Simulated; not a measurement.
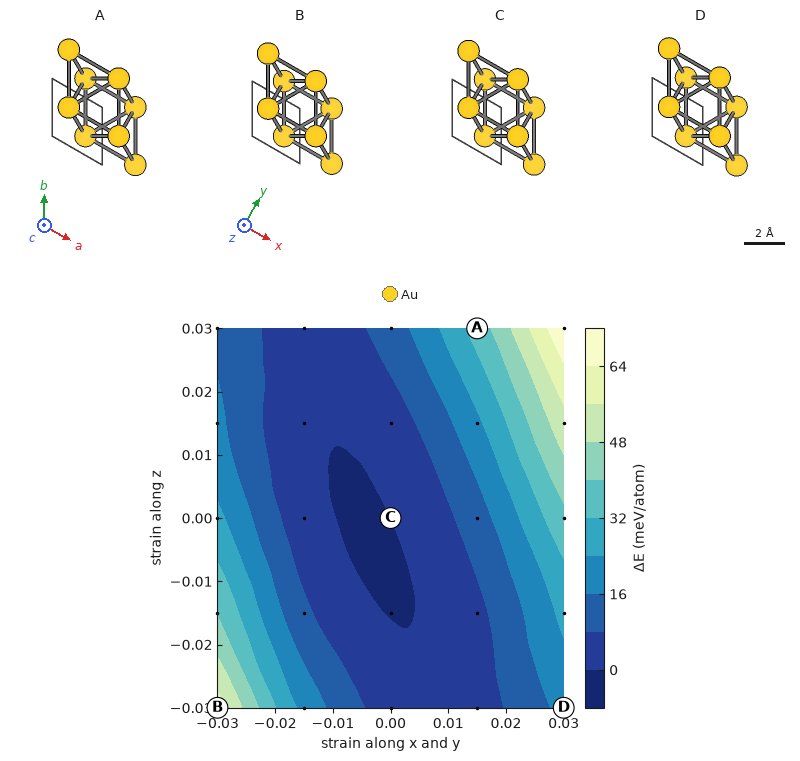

Energy scan for crystalline Au (P6_3/mmc), in which the cell is strained equally along x and y and separately along z, with the atoms kept at their fractional coordinates. x, y and z are the Cartesian axes of the input. The map is interpolated between the computed points (dots). The lettered frames are marked on it. Style: ball-and-stick. Shown: the cell of the calculation, repeated 2 × 2 × 2 with one cell outlined, along the c axis.

The calculation used DFT r2SCAN, scalar-relativistic, plane waves, PAW. Set-up: plane-wave cutoff 500 eV; k-point mesh 18 × 18 × 10; occupations gaussian; smearing width 0.15 eV; no spin polarisation. Energies (free energies at the smearing named) are counted from the cell as listed in its source, which wasn't relaxed.

Describe the energy landscape.

In pairs of (strain along x and y; strain along z): the lowest computed point lies at (0.000, −0.015) (−0.2 meV/atom), the highest at (0.030, 0.030) (70.7 meV/atom). The valley is tilted: raising the in-plane strain is made harder by raising the strain along z. Over the ranges scanned the energy rises more along the first axis, the in-plane strain. The pressure runs from −11.2 GPa at (0.030, 0.030) to 15.4 GPa at (−0.030, −0.030). The frames lie at A (0.015, 0.030): 35.4 meV/atom, B (−0.030, −0.030): 59.5 meV/atom, C (0.000, 0.000): 0.0 meV/atom, D (0.030, −0.030): 18.2 meV/atom.

Cost: 25 of the runs behind this (r2SCAN single point; inputs of 2 atoms) took 31 to 45 s of wall time each (median 33 s), on one thread of Intel Xeon at 2.5 GHz (Skylake/Cascade Lake). Launch command: `dft run input.yaml --threads 1 --pin off --max-ram 2560MiB --backend cpu --events-out ev --progress --plain --runs-dir out`. The hosts were shared with other jobs. The program was a development build.
